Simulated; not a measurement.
# YCr2Si2C: from the listed structure to its properties

This session takes YCr2Si2C and sets out to relax cell and atoms.

Program: an electronic-structure code. Level of theory: DFT PBE, scalar-relativistic, plane waves, PAW. These are calculated values, not measurements.

## 1. Starting point

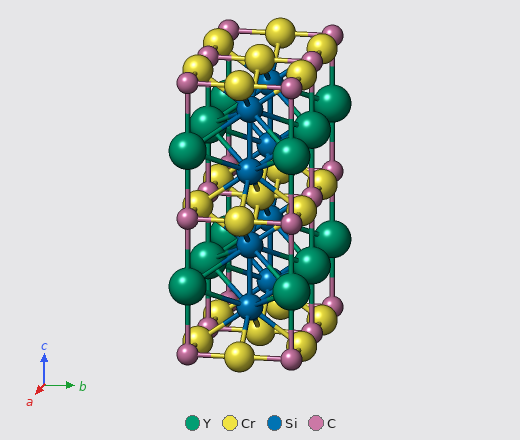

Start, viewed slightly off an axis; yttrium teal, chromium yellow, silicon blue, carbon pink. 2×1×2 cells are drawn. Atoms on the faces are drawn again on the opposite ones.

Structure file:

```
Y Cr Si C
1.0
     3.96542    0.00000    0.00000
     0.00000    3.96542    0.00000
     0.00000    0.00000    5.25687
Y Cr Si C
1 2 2 1
Direct
  0.00000 0.00000 0.50000
  0.00000 0.50000 0.00000
  0.50000 0.00000 0.00000
  0.50000 0.50000 0.27101
  0.50000 0.50000 0.72899
  0.00000 0.00000 0.00000
```

The structure comes from the Materials Project (structure only).

## 2. Quick check of gap, pressure and forces

Input file input.yaml:

```yaml
crystal:
  lattice:
    - [3.965421, 0.0, 0.0]
    - [0.0, 3.965421, 0.0]
    - [0.0, 0.0, 5.256871]
  atoms:
    - { symbol: "Y", position: [0.0, 0.0, 0.5] }
    - { symbol: Cr, position: [0.0, 0.5, 0.0], spin: 3.0 }
    - { symbol: Cr, position: [0.5, 0.0, 0.0], spin: 3.0 }
    - { symbol: Si, position: [0.5, 0.5, 0.271013] }
    - { symbol: Si, position: [0.5, 0.5, 0.728987] }
    - { symbol: C, position: [0.0, 0.0, 0.0] }
basis:
  ecutwfc: 420
kpoints:
  mp_grid: { grid: [4, 4, 4] }
hamiltonian:
  xc: pbe
scf:
  occupations: { method: gaussian, width: 0.1 }
  lower_state_search: "off"
output:
  forces: true
  stress: true
  eigenvalues: true
  populations: true
magnetization:
  spin_polarized: true
```

Started as:

```console
dft run input.yaml --threads 2 --pin off --max-ram 5120MiB --backend cpu --events-out ev --progress --plain --runs-dir out
```

What it wrote, cut to the lines that bear on the results:

```text
[...]
SCF converged after 40 iterations
Magnetization: 0.5003 μB (25.7502 up, 25.2498 down)
Absolute magnetization: 0.7517 μB (∫|ρ↑−ρ↓|, with the PAW one-centre terms)
Spin contamination: 0.0206 ħ² per cell (⟨S²⟩ above its minimum at these occupations)
Per-site moments (μB) at R_I (Å): [(-0.015251358219904457, 1.08422964375), (0.25514544422720675, 0.81786808125), (0.2551454442272068, 0.81786808125), (-0.012040204283348635, 0.9930979737335252), (-0.012040204283348647, 0.9930979737335252), (-0.035272892955184675, 0.81786808125)]
Free energy (F): -12129.526595 eV
[...]
E sigma→0 (E₀):  -12129.516724 eV
Entropy (-TS):   -0.019742 eV (-3.290 meV/atom)
Fermi energy:    13.791766 eV
[...]
--- Forces (eV/Å), atoms counted from 1 ---
  atom   1  Y     -0.00000000     0.00000000     0.00000000
  atom   2  Cr     0.00000000     0.00000000     0.00000000
  atom   3  Cr    -0.00000000     0.00000000     0.00000000
  atom   4  Si     0.00000000     0.00000000    -0.04994515
  atom   5  Si     0.00000000     0.00000000     0.04994515
  atom   6  C      0.00000000     0.00000000     0.00000000
[...]
--- Stress (GPa, compression-positive) ---
       -1.664782       0.000000       0.000000
        0.000000      -1.664782       0.000000
        0.000000       0.000000      -1.636797
  P = ⅓ Tr σ = -1.6555 GPa (-16.555 kbar)
--- Band table (eV; the first three rows and the last of 36) ---
[...]
--- Löwdin populations: 6 sites ---
  site symbol       q [e]    m [muB]
     0      Y     10.5725    -0.0405
     1     Cr     13.7178     0.3265
     2     Cr     13.7178     0.3265
     3     Si      4.0645    -0.0259
     4     Si      4.0645    -0.0259
     5      C      4.5843    -0.0564
  spilling = 0.005462 (of n_electrons = 51.000000)
```

It took 71 s on 2 threads of Intel Xeon at 2.50GHz (Skylake/Cascade Lake), shared host; peak memory 0.45 GiB.

Per atom:

```tsv
atom	moment in the atom's sphere (μB)	Löwdin electrons
Y1	-0.02	10.57
Cr2	0.26	13.72
Cr3	0.26	13.72
Si4	-0.01	4.06
Si5	-0.01	4.06
C6	-0.04	4.58
```

The Löwdin counts miss 0.28 of the 51 electrons, which the atomic orbitals do not span, so they are no charges.

From the probe: pressure -1.7 GPa, largest force 0.05 eV/Å, gap on this mesh none (metal). By this gap the next run takes a mesh of 10×10×8.

## 3. The relaxation

Input file input.yaml:

```yaml
crystal:
  lattice:
    - [3.965421, 0.0, 0.0]
    - [0.0, 3.965421, 0.0]
    - [0.0, 0.0, 5.256871]
  atoms:
    - { symbol: "Y", position: [0.0, 0.0, 0.5] }
    - { symbol: Cr, position: [0.0, 0.5, 0.0], spin: 0.28 }
    - { symbol: Cr, position: [0.5, 0.0, 0.0], spin: 0.28 }
    - { symbol: Si, position: [0.5, 0.5, 0.271013] }
    - { symbol: Si, position: [0.5, 0.5, 0.728987] }
    - { symbol: C, position: [0.0, 0.0, 0.0] }
basis:
  ecutwfc: 420
kpoints:
  mp_grid: { grid: [10, 10, 8] }
hamiltonian:
  xc: pbe
scf:
  occupations: { method: gaussian, width: 0.1 }
output:
  forces: true
  stress: true
  eigenvalues: true
  populations: true
magnetization:
  spin_polarized: true
relax:
  adjacent_minimum: "off"
  f_tol: 0.005
  max_steps: 80
  cell: { stress_tol: 0.05 }
```

Started as:

```console
dft run input.yaml --threads 2 --pin off --max-ram 5120MiB --backend cpu --events-out ev --progress --plain --runs-dir out
```

What it wrote, cut to the lines that bear on the results:

```text
Warning: RAYON_NUM_THREADS=2 ignored (pool sized by the plan → 2); use --threads N
[...]
Pseudopotentials: kind: paw
Pseudopotential: Y, paw, valence charge 11, recommended cutoff 420 eV (normal), Y.paw
Pseudopotential: Cr, paw, valence charge 14, recommended cutoff 420 eV (normal), Cr.paw
Pseudopotential: Si, paw, valence charge 4, recommended cutoff 420 eV (normal), Si.paw
Pseudopotential: C, paw, valence charge 4, recommended cutoff 420 eV (normal), C.paw
Functional definition: PBE
[...]
Crystal: 6 atoms, lattice volume = 82.662 Å³
Basis set: ecut = 420 eV, 1617 PW (Γ), exchange–correlation on 54×54×72 points (8 copies of the dense FFT grid, shifted against one another)
Bands: 32, of which v1, the nominal top of the filled ones, is band 26 counted from 1 (25 counted from 0)
Symmetry: 16 space group operations
Space group: P4/mmm (ITA 123), of the structure as read, at distance tolerance 4.4e-5 Å
[...]
  F+E_penalty+E_count = -12129.53258762 eV   max|allowed force component| = 2.589e-3 eV/Å   (the final SCF, on the basis selected at the relaxed cell)
  cell:  # Å, volume = 82.2862 Å³
    - [3.959319760959142, -2.19148158728033e-35, 0.0]
    - [-2.19148158728033e-35, 3.959319760959142, 0.0]
    - [0.0, 0.0, 5.249109969816287]
  atoms:
    - { symbol: Y, position: [-1.1383150256070122e-35, -1.9683363984454586e-36, 0.5000000000000001] }
    - { symbol: Cr, position: [-7.588766837380082e-37, 0.5, 0.0] }
    - { symbol: Cr, position: [0.5, -4.505830309694426e-37, 0.0] }
    - { symbol: Si, position: [0.5, 0.5, 0.27084964790018673] }
    - { symbol: Si, position: [0.5, 0.5, 0.7291503520998135] }
    - { symbol: C, position: [7.019609324576575e-36, -2.608638600349403e-37, 0.0] }
--- Löwdin populations: 6 sites ---
  site symbol       q [e]    m [muB]
     0      Y     10.5842    -0.0275
     1     Cr     13.7087     0.8371
     2     Cr     13.7087     0.8371
     3     Si      4.0609    -0.0519
     4     Si      4.0609    -0.0519
     5      C      4.5937    -0.1265
  spilling = 0.005550 (of n_electrons = 51.000000)
```

Wall time 11 min (2 threads of Intel Xeon at 2.50GHz (Skylake/Cascade Lake), shared host); peak memory 0.73 GiB.

The steps of the relaxation:

```
step  E - E(step 1) (eV/cell)  largest force component (eV/Å)  pressure (GPa)  volume (Å³)
   1                   0.0000                          0.0199           -0.70        82.66
   2                  -0.0010                          0.0223           -0.14        82.36
   3                  -0.0011                          0.0107            0.00        82.29
   4                  -0.0011                          0.0026            0.01        82.29
   5                  -0.0009                          0.0026            0.00        82.29
```

Step 1 is the start. Step 5 repeats the geometry before it on a plane-wave basis chosen anew for that cell, so its energy need not be comparable with the rows above.

|  | before | after | change |
| --- | --- | --- | --- |
| a (Å) | 3.965 | 3.959 | -0.2 % |
| b (Å) | 3.965 | 3.959 | -0.2 % |
| c (Å) | 5.257 | 5.249 | -0.1 % |
| volume (Å³/atom) | 13.78 | 13.71 | -0.5 % |
| shortest distance (Å) | 1.983 | 1.980 | -0.2 % |
| space group (0.01 Å) | P4/mmm | P4/mmm | same |

The run keeps the 16 symmetry operations of the start, so it could not have lowered the symmetry.

By site:

```tsv
atom	moment in the atom's sphere (μB)	Löwdin electrons
Y1	-0.01	10.58
Cr2	0.65	13.71
Cr3	0.65	13.71
Si4	-0.02	4.06
Si5	-0.02	4.06
C6	-0.08	4.59
```

The Löwdin counts miss 0.28 of the 51 electrons, which the atomic orbitals do not span, so they are no charges.

## 4. Variant: mp_grid.shift [0.5, 0.5, 0.5], chi_scale 0.0

Input file input.yaml:

```yaml
crystal:
  lattice:
    - [3.959319761, 0.0, 0.0]
    - [0.0, 3.959319761, 0.0]
    - [0.0, 0.0, 5.2491099698]
  atoms:
    - { symbol: "Y", position: [0.0, 0.0, 0.5] }
    - { symbol: Cr, position: [0.0, 0.5, 0.0], spin: 0.28 }
    - { symbol: Cr, position: [0.5, 0.0, 0.0], spin: 0.28 }
    - { symbol: Si, position: [0.5, 0.5, 0.2708496479] }
    - { symbol: Si, position: [0.5, 0.5, 0.7291503521] }
    - { symbol: C, position: [0.0, 0.0, 0.0] }
basis:
  ecutwfc: 420
kpoints:
  mp_grid: { grid: [10, 10, 8], shift: [0.5, 0.5, 0.5] }
hamiltonian:
  xc: pbe
scf:
  occupations: { method: gaussian, width: 0.1 }
  initial_density: { chi_scale: 0.0 }
output:
  forces: true
  eigenvalues: true
  stress: true
magnetization:
  spin_polarized: true
```

Started as:

```console
dft run input.yaml --threads 2 --pin off --max-ram 5120MiB --backend cpu --events-out ev --progress --plain --runs-dir out
```

What it wrote:

```text
Warning: RAYON_NUM_THREADS=2 ignored (pool sized by the plan → 2); use --threads N
Engine: dft, x86_64-unknown-linux-gnu
[... 6 set-up lines as earlier in the session ...]
  parameter kappa = 0.804
  parameter beta = 0.06672455060314922
  exchange = pbe_x(kappa = kappa, mu = beta*pi^2/3)
  correlation = pbe_c(beta = beta)
Crystal: 6 atoms, lattice volume = 82.286 Å³
Basis set: ecut = 420 eV, 1609 PW (Γ), exchange–correlation on 54×54×72 points (8 copies of the dense FFT grid, shifted against one another)
Bands: 32, of which v1, the nominal top of the filled ones, is band 26 counted from 1 (25 counted from 0)
[... 1 set-up line as earlier in the session ...]
Space group: P4/mmm (ITA 123), of the structure as read, at distance tolerance 4.3e-5 Å
Magnetic group: BNS 123.339 (UNI 999), of the structure as read, at distance tolerance 4.3e-5 Å
k-points: 60 of 800
Non-local potential: Y, projectors of the file, l = 0: 3, l = 1: 2, l = 2: 2, l = 3: 1
Non-local potential: Cr, projectors of the file, l = 0: 3, l = 1: 2, l = 2: 3, l = 3: 1
Non-local potential: Si, projectors of the file, l = 0: 2, l = 1: 2, l = 2: 2
Non-local potential: C, projectors of the file, l = 0: 2, l = 1: 2, l = 2: 1
PAW form: soft (Blöchl's): semilocal exchange-correlation on the pseudo side does not see the compensation charge
PAW one-centre angular grid: Y, 590 points (default); XC on 64 Gauss nodes
PAW one-centre angular grid: Cr, 590 points (default); XC on 64 Gauss nodes
PAW one-centre angular grid: Si, 110 points (default); XC on 64 Gauss nodes
PAW one-centre angular grid: C, 110 points (default); XC on 64 Gauss nodes
Initial density: superposition of atomic densities (chi_scale 0, normalization cell)
Starting moments: Σ|m| = 0.56 μB on 2 of 6 sites
Initial wavefunctions: pseudopotential atomic-orbital guess
Functional: x = pbe(κ = 0.804, μ = 0.2195149727645171), c = pbe(β = 0.06672455060314922)
SCF iter   1: F=—  HF=-12136.563892 eV  |F-HF|=—  |Δ(HF+E_count)|=         —  Δρ=1.07e-1 (↑1.07e-1 ↓9.47e-2)  dr2=3.68e1  dr2_m=4.44e-2  M=0.163 μB ∫|m|=0.219 μB  β_m=0.30  ethr=3.10e-3  ⟨swp⟩=5.7  Hψ=15343  notcnv=0
Mixer restart at iter 1: flushing history
preconditioner: auto → Kerker (q_TF=auto, 2.519 Å⁻¹)  [metal: Δε(μ)=0.009 eV  Ē_g=9.771 eV  σ=0.100 eV  W_gap=0.05  n_scr=20 (ndim 8)  ℏωp=23.5 eV  f_vac=0.000  D(μ)=3.59/eV (n_scr^D=28)]
spin=Collinear: Kerker preconditioning applied to the charge; magnetization (m = ρ↑ − ρ↓) channel mixes plain (no charge-response kernel on spin).
SCF iter   2: F=—  HF=-12130.582604 eV  |F-HF|=—  |Δ(HF+E_count)|=    5.98e0  Δρ=3.45e-2 (↑3.45e-2 ↓3.05e-2)  dr2=4.39e0  dr2_m=1.14e-2  M=0.210 μB ∫|m|=0.269 μB  β_m=0.36  ethr=3.10e-3  ⟨swp⟩=3.9  Hψ=10002  notcnv=0  defer=119
SCF iter   3: F=—  HF=-12129.113152 eV  |F-HF|=—  |Δ(HF+E_count)|=    1.47e0  Δρ=1.47e-2 (↑1.47e-2 ↓1.43e-2)  dr2=7.17e-1  dr2_m=2.89e-3  M=0.334 μB ∫|m|=0.400 μB  β_m=0.64  ethr=3.10e-3  ⟨swp⟩=2.4  Hψ=7199  notcnv=0  defer=116
SCF iter   4: F=—  HF=-12129.511085 eV  |F-HF|=—  |Δ(HF+E_count)|=   3.98e-1  Δρ=8.38e-3 (↑8.38e-3 ↓5.18e-3)  dr2=2.47e-1  dr2_m=1.77e-2  M=0.555 μB ∫|m|=0.672 μB  β_m=0.82  ethr=1.41e-3  ⟨swp⟩=3.5  Hψ=6842  notcnv=0  defer=116
SCF iter   5: F=—  HF=-12129.536706 eV  |F-HF|=—  |Δ(HF+E_count)|=   2.56e-2  Δρ=1.14e-2 (↑1.14e-2 ↓5.67e-3)  dr2=5.90e-2  dr2_m=5.16e-2  M=0.968 μB ∫|m|=1.163 μB  β_m=0.91  ethr=4.84e-4  ⟨swp⟩=2.5  Hψ=6283  notcnv=0  defer=119
SCF iter   6: F=—  HF=-12129.516010 eV  |F-HF|=—  |Δ(HF+E_count)|=   2.07e-2  Δρ=8.57e-3 (↑3.36e-3 ↓8.57e-3)  dr2=1.71e-1  dr2_m=5.62e-3  M=1.246 μB ∫|m|=1.537 μB  β_m=0.95  ethr=1.16e-4  ⟨swp⟩=2.5  Hψ=7566  notcnv=0  defer=122
SCF iter   7: F=—  HF=-12129.533974 eV  |F-HF|=—  |Δ(HF+E_count)|=   1.80e-2  Δρ=4.47e-3 (↑4.44e-3 ↓4.47e-3)  dr2=3.62e-3  dr2_m=1.44e-2  M=1.276 μB ∫|m|=1.586 μB  β_m=0.88  ethr=1.16e-4  ⟨swp⟩=2.1  Hψ=6199  notcnv=0  defer=132
SCF iter   8: F=—  HF=-12129.534757 eV  |F-HF|=—  |Δ(HF+E_count)|=         —  Δρ=2.72e-3 (↑2.72e-3 ↓5.04e-4)  dr2=9.71e-3  dr2_m=1.27e-3  M=1.418 μB ∫|m|=1.811 μB  β_m=0.98  ethr=7.11e-6  ⟨swp⟩=2.8  Hψ=7768  notcnv=0  defer=134
Mixer restart at iter 8: flushing history
SCF iter   9: F=—  HF=-12129.533988 eV  |F-HF|=—  |Δ(HF+E_count)|=   7.69e-4  Δρ=2.87e-3 (↑2.87e-3 ↓2.58e-3)  dr2=2.18e-2  dr2_m=2.93e-5  M=1.412 μB ∫|m|=1.813 μB  β_m=0.71  ethr=7.11e-6  ⟨swp⟩=2.7  Hψ=7988  notcnv=0  defer=123
SCF iter  10: F=—  HF=-12129.534857 eV  |F-HF|=—  |Δ(HF+E_count)|=   8.70e-4  Δρ=1.09e-3 (↑5.53e-4 ↓1.09e-3)  dr2=2.16e-3  dr2_m=6.48e-5  M=1.426 μB ∫|m|=1.830 μB  β_m=0.85  ethr=7.11e-6  ⟨swp⟩=2.0  Hψ=7509  notcnv=0  defer=130
SCF iter  11: F=—  HF=-12129.535341 eV  |F-HF|=—  |Δ(HF+E_count)|=   4.84e-4  Δρ=3.86e-4 (↑9.71e-5 ↓3.86e-4)  dr2=2.23e-4  dr2_m=1.83e-5  M=1.438 μB ∫|m|=1.849 μB  β_m=0.93  ethr=4.24e-6  ⟨swp⟩=2.0  Hψ=4774  notcnv=0  defer=131
SCF iter  12: F=—  HF=-12129.535311 eV  |F-HF|=—  |Δ(HF+E_count)|=   2.97e-5  Δρ=3.07e-4 (↑3.07e-4 ↓7.29e-5)  dr2=1.23e-4  dr2_m=1.22e-5  M=1.446 μB ∫|m|=1.861 μB  β_m=0.96  ethr=4.38e-7  ⟨swp⟩=2.2  Hψ=6344  notcnv=0  defer=131
SCF iter  13: F=—  HF=-12129.535326 eV  |F-HF|=—  |Δ(HF+E_count)|=   1.54e-5  Δρ=1.54e-4 (↑1.54e-4 ↓3.68e-5)  dr2=3.40e-5  dr2_m=3.05e-6  M=1.448 μB ∫|m|=1.864 μB  β_m=0.90  ethr=2.41e-7  ⟨swp⟩=1.7  Hψ=4346  notcnv=0  defer=131
SCF iter  14: F=—  HF=-12129.535602 eV  |F-HF|=—  |Δ(HF+E_count)|=   2.75e-4  Δρ=2.66e-5 (↑2.66e-5 ↓9.12e-6)  dr2=9.31e-7  dr2_m=1.13e-7  M=1.449 μB ∫|m|=1.866 μB  β_m=0.87  ethr=6.67e-8  ⟨swp⟩=2.0  Hψ=5082  notcnv=0  defer=131
SCF iter  15: F=—  HF=-12129.535602 eV  |F-HF|=—  |Δ(HF+E_count)|=   2.99e-7  Δρ=4.78e-6 (↑4.78e-6 ↓2.39e-6)  dr2=2.62e-8  dr2_m=4.03e-9  M=1.449 μB ∫|m|=1.867 μB  β_m=0.94  ethr=1.82e-9  ⟨swp⟩=2.0  Hψ=5040  notcnv=0  defer=131
SCF iter  16: F=-12129.535602 eV  HF=-12129.535602 eV  |F-HF|=1.44e-9  |Δ(HF+E_count)|=   2.04e-8  Δρ=8.96e-7 (↑8.96e-7 ↓5.63e-7)  dr2=1.87e-9  dr2_m=3.53e-11  M=1.449 μB ∫|m|=1.867 μB  ethr=5.13e-11  ⟨swp⟩=8.0  Hψ=14441  notcnv=0
SCF 1 converged in 16 iterations: F = -12129.535602 eV  dr2 = 1.87e-9
SCF converged after 16 iterations
Magnetization: 1.4489 μB (26.2245 up, 24.7755 down)
Absolute magnetization: 1.8668 μB (∫|ρ↑−ρ↓|, with the PAW one-centre terms)
Spin contamination: 0.0567 ħ² per cell (⟨S²⟩ above its minimum at these occupations)
Per-site moments (μB) at R_I (Å): [(-0.013630431322337093, 1.08262893127125), (0.6648550770222488, 0.81660970070625), (0.6648550770222492, 0.81660970070625), (-0.02410488776468977, 0.9923392031778147), (-0.024104887764689824, 0.9923392031778147), (-0.07969212642104387, 0.81660970070625)]
Free energy (F): -12129.535602 eV
Harris-Foulkes:  -12129.535602 eV  (|F-HF|=1.44e-9)
Internal energy: -12129.515199 eV  (E = F + TS)
E sigma→0 (E₀):  -12129.525401 eV
Entropy (-TS):   -0.020403 eV (-3.400 meV/atom)
Fermi energy:    13.853375 eV
--- Per-component energies (eV) ---
  E_band       = -426.998643
  E_kinetic    = 1168.345382
  E_local      = -4539.512581  (includes V_loc(G=0)·N_el)
  E_nonlocal   = 285.731633
  E_hartree    = 1959.233796
  E_xc         = -616.440457
  E_vxc        = -715.747010  (∫ρ·V_xc dr)
  E_paw        = -6340.370842  (= ΣΔE_a)
  E_vpaw       = -544.281238  (= ΣTr[D̂ρ^β])
  E_aug_tail   = 0.000719  (compensation charges beyond the density's cutoff)
  E_ewald      = -4046.502850
  E_smearing   = -0.020403  (= −TS)
  E_closure    = 0.000000  (closes the sum)
  Σ components = -12129.535602   (vs F -12129.535602, Δ=0.00e0)
--- Forces (eV/Å), atoms counted from 1 ---
  atom   1  Y     -0.00000000     0.00000000     0.00000000
  atom   2  Cr     0.00000000     0.00000000     0.00000000
  atom   3  Cr     0.00000000    -0.00000000     0.00000000
  atom   4  Si     0.00000000     0.00000000     0.00429576
  atom   5  Si     0.00000000     0.00000000    -0.00429576
  atom   6  C     -0.00000000    -0.00000000     0.00000000
  max |Σ_I F_I| component: 8.67e-19 eV/Å
--- Stress (GPa, compression-positive) ---
        0.008375       0.000000       0.000000
        0.000000       0.008375       0.000000
        0.000000       0.000000       0.089059
  P = ⅓ Tr σ = 0.0353 GPa (0.353 kbar)
--- Band table (eV; the first three rows and the last of 120) ---
  k-point 0 ↑: bands = ["-58.0664", "-58.0244", "-29.5805", "-29.5742", "-29.5087", "-29.4640", "-29.2476", "-29.2418", "-28.4097", "-8.4861", "-8.4420", "-8.4410", "1.3339", "3.9092", "7.3113", "8.3086", "10.5701", "10.6364", "10.6603", "10.7483", "11.2773", "11.9392", "12.6727", "13.2469", "13.4234", "13.6438", "13.8889", "14.2669", "14.7972", "15.3995", "15.4285", "16.7300"]
  k-point 1 ↑: bands = ["-58.0664", "-58.0244", "-29.5805", "-29.5742", "-29.5093", "-29.4640", "-29.2476", "-29.2418", "-28.4089", "-8.4950", "-8.4421", "-8.4411", "1.4635", "3.9732", "6.4136", "9.2492", "10.5157", "10.5963", "10.6610", "10.7108", "11.3017", "12.0768", "12.1022", "13.3881", "13.4300", "13.9367", "13.9468", "14.5257", "14.8738", "15.0506", "15.4012", "16.5785"]
  k-point 2 ↑: bands = ["-58.0664", "-58.0244", "-29.5804", "-29.5742", "-29.5102", "-29.4640", "-29.2476", "-29.2418", "-28.4078", "-8.5075", "-8.4423", "-8.4413", "1.6713", "4.0661", "5.6872", "9.9474", "10.4761", "10.5548", "10.6470", "10.6641", "11.3336", "11.5791", "12.4264", "13.4309", "13.4523", "13.9123", "14.3487", "14.4154", "14.9508", "15.2955", "15.4300", "16.3020"]
  k-point 59 ↓: bands = ["-57.2216", "-57.2205", "-28.9781", "-28.7155", "-28.6877", "-28.4762", "-28.4740", "-28.4511", "-28.4066", "-8.5694", "-8.5685", "-8.4917", "3.8260", "4.7808", "6.2302", "7.6362", "7.8192", "8.7800", "10.8580", "10.8793", "11.1198", "11.1257", "11.4414", "13.0209", "13.1180", "14.5188", "14.9350", "15.8746", "15.9711", "16.3177", "16.4630", "18.4825"]
```

Wall time 97 s (2 threads of Intel Xeon at 2.50GHz (Skylake/Cascade Lake), shared host); peak memory 0.59 GiB.

```tsv
run	ending	energy change	pressure (GPa)	gap (eV)	abs. moment (μB)	force (eV/Å)	cycles	time
step 3	converged	0	0.0	0.00	1.82	0.00	-	11 min
variant	converged	-0.5 meV/atom	0.0	0.00	1.87	0.00	16	97 s
```

Changing the k-point mesh and start moves the energy by -0.5 meV/atom. Sampling errors of the energy have no fixed sign.

## 5. Summary of results

```
                                                                      quantity                                                                      value
                                                                  relaxed cell  a = 3.959 Å, b = 3.959 Å, c = 5.249 Å, α = 90.00°, β = 90.00°, γ = 90.00°
                                                          space group (0.01 Å)                                                           P4/mmm (No. 123)
                                                                        volume                                                              13.71 Å³/atom
       formation energy (elements from runs with the same settings, not shown)                                                              -0.47 eV/atom
                                                                  total moment                                                               1.42 μB/cell
step 4, run with mp_grid.shift [0.5, 0.5, 0.5], chi_scale 0.0 (against step 3)                                                              -0.5 meV/atom
```

The volume hardly moved (-0.5 %).
